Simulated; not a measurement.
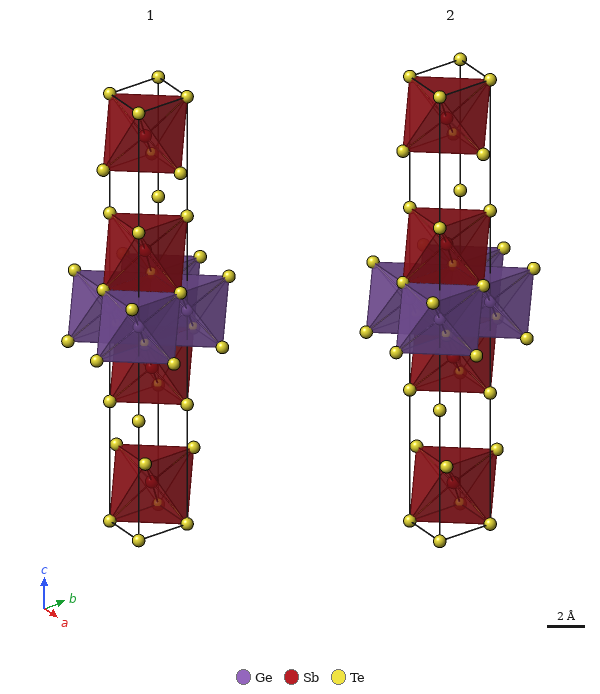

Two geometries of solid GeSb4Te7 (set up in P-3m1): one is the relaxed structure, the other was perturbed away from it. Style: polyhedral. Shown: the cell of the calculation, slightly off an axis.

Computed with an electronic-structure code, DFT PBE, scalar-relativistic, plane waves, PAW. Settings: plane-wave cutoff 420 eV; k-point mesh 12 × 12 × 2; occupations gaussian; smearing width 0.02 eV; no spin polarisation.

**Which is the distorted one, and what does the distortion cost?**

Structure 2 is the perturbed one. Equal strain along all axes, +4.0 %, is applied. The cell is then held and the atoms relaxed. Energy change: +27.4 meV per atom. The pressure goes from 0.0 to −1.8 GPa. The principal stresses (compression positive) are −0.3 GPa along c and −2.6 GPa across it. The gap on the k-mesh: 0.37 eV before, 0.30 eV after. The drawn cell changes as follows: a = b 4.320 → 4.493 Å (+4.0 %), c 24.570 → 25.553 Å (+4.0 %); the volume changes by +12.5 %. The largest moves relative to the cell, 0.39 Å, are those of Te atoms. By element the largest moves are Te 0.39 Å, Sb 0.24 Å. Ge stays in place. Among the bonded contacts that change: Ge–Te 3.016 → 3.075 Å, Sb–Te 3.210 → 3.256 Å, Sb–Te 3.195 → 3.239 Å, Sb–Te 3.021 → 3.059 to 3.064 Å. The space group stays P-3m1 (No. 164).

Limits of the set-up: without a dispersion correction the spacing of layers or molecules that only dispersion holds together is unreliable.

Wall-clock times with 12 atoms in the input, where recorded: PBE single point, 32 s on 2 threads of Intel Xeon 6975P-C (Granite Rapids); PBE relaxation, 3.5 min on 2 threads of virtual AMD Turin (Zen 5). Launch command: `dft run input.yaml --threads 2 --pin off --max-ram 5120MiB --backend cpu --events-out ev --progress --plain --runs-dir out`. This isn't a like-for-like benchmark. The hosts were shared, so the times are rough. The program was a development build.
